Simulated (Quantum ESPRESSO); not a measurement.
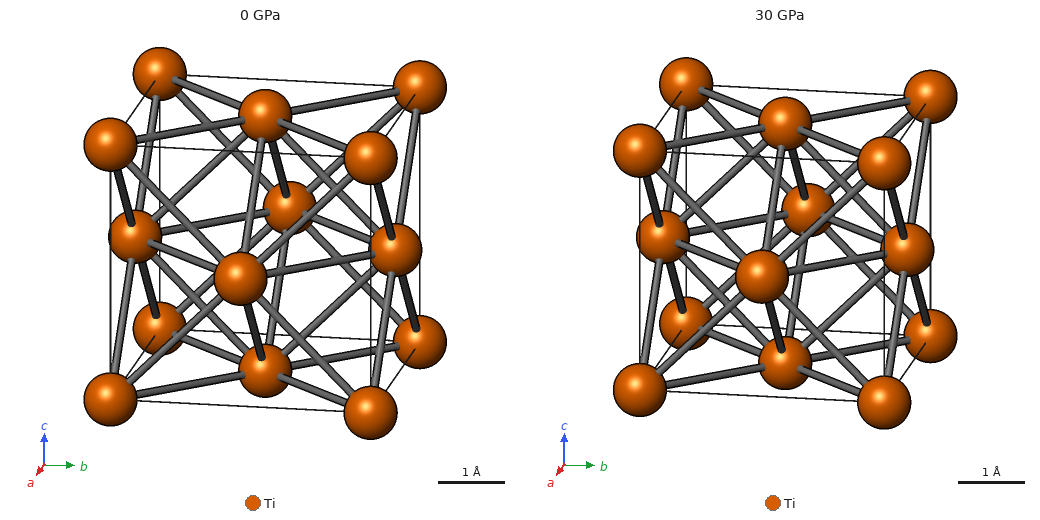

Ti, face-centred cubic (Cu type), space group Fm-3m (No. 225), relaxed (cell and atoms) under a series of hydrostatic pressures; the conventional cell is drawn at the lowest and the highest, to one scale (sticks follow a distance rule). The start was a structure as deposited in the Crystallography Open Database. This isn't the form of Ti at room conditions, which is hcp.

Alike in all runs: Quantum ESPRESSO 7.5; functional PBEsol; potentials GBRV 1.5 PBEsol; cutoff 707 eV; k mesh 11 × 11 × 11 on the run's cell of 1 atom; occupations fermi-dirac, width 0.05 eV; no spin polarisation; no spin-orbit coupling.

| pressure (GPa) | volume (Å³/atom) | a (Å) |
| --- | --- | --- |
| 0.0 | 16.647 | 4.053 |
| 2.0 | 16.368 | 4.030 |
| 5.0 | 15.985 | 3.999 |
| 10.0 | ? | ? |
| 20.0 | 14.518 | 3.872 |
| 30.0 | 13.794 | 3.807 |

Question: Fit a third-order Birch-Murnaghan equation to the rows given and use it to fill in the volume that is left out.

Answer: The fit gives V0 = 16.65 Å³/atom, B0 = 115 GPa and B0′ = 3.5, which puts the volume at 10.0 GPa at 15.43 Å³/atom. The run gave volume 15.426 Å³/atom; a 3.952 Å.

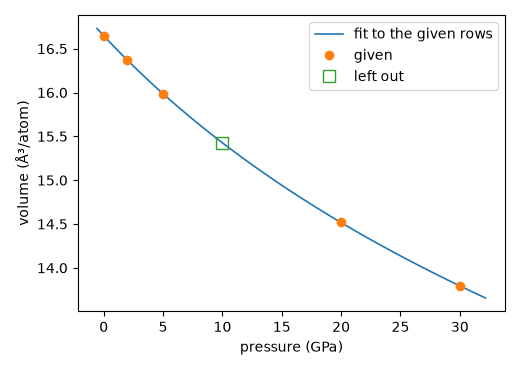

Volume against pressure, with the fit. The structure was kept in its own symmetry, so a change to another phase within this range wouldn't be seen.

Cost: 6 timed runs behind this (PBEsol cell relaxation) took 14 to 19 s of wall time each (median 17 s), on 2 MPI ranks of Arm Neoverse V1. Launch command: `OMP_NUM_THREADS=1 mpirun -n 2 pw.x -nk 2 -in pw.in > pw.out`. The hosts were shared with other jobs, which can slow a run.
